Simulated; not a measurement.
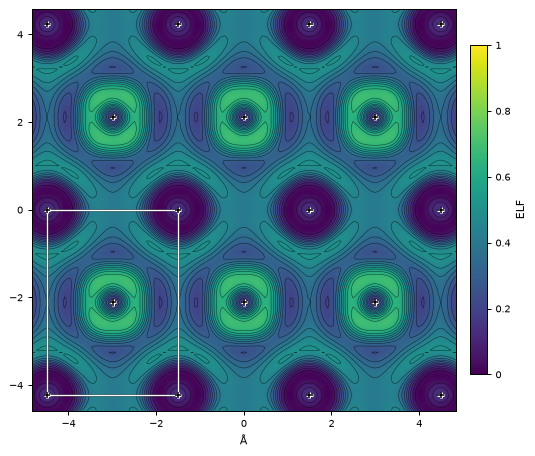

The ELF on a plane through atoms (crosses mark nuclei in the plane).

The calculation used DFT PBEsol, scalar-relativistic, plane waves, PAW.

Candidates:
A. AlRu, a = 2.99 Å, b = 2.99 Å, c = 2.99 Å, α = 90.00°, β = 90.00°, γ = 90.00°. Space group Pm-3m; computed pressure about −3 GPa in this cell; computed without spin polarisation.
B. P, a = 4.82 Å, b = 5.24 Å, c = 5.31 Å, α = 91.44°, β = 91.87°, γ = 95.41°. Space group P1; a structure from a database of computed crystals, not necessarily the ambient phase; changed on purpose from its base cell (all atoms moved at random (sigma 0.03 A a component), cell strained at random (sigma 0.03)); not relaxed (largest force 1.5 eV/Å); computed pressure about −4 GPa in this cell.
C. WSe$_{2}$, a = 3.32 Å, b = 3.32 Å, c = 16.66 Å, α = 90.00°, β = 90.00°, γ = 120.00°. Space group P-6m2; a cell that goes back to a database of computed crystals (as listed there, or changed since), not necessarily the ambient phase.

Which candidate gave the map?

Answer. Candidate A: AlRu on the (11̄0) plane of the conventional cell, which holds Al and Ru. Al–Ru (2.59 Å): the ELF is about 0.40 at the midpoint.

Time and hardware: 3 timed runs behind this (PBEsol single point; inputs of 2 to 8 atoms) needed 2.7 s to 8 min of wall time each, on one thread of Intel Xeon 6975P-C (Granite Rapids) or Intel Xeon at 2.5 GHz (Skylake/Cascade Lake). The hosts were shared with other jobs. The program was a development build.
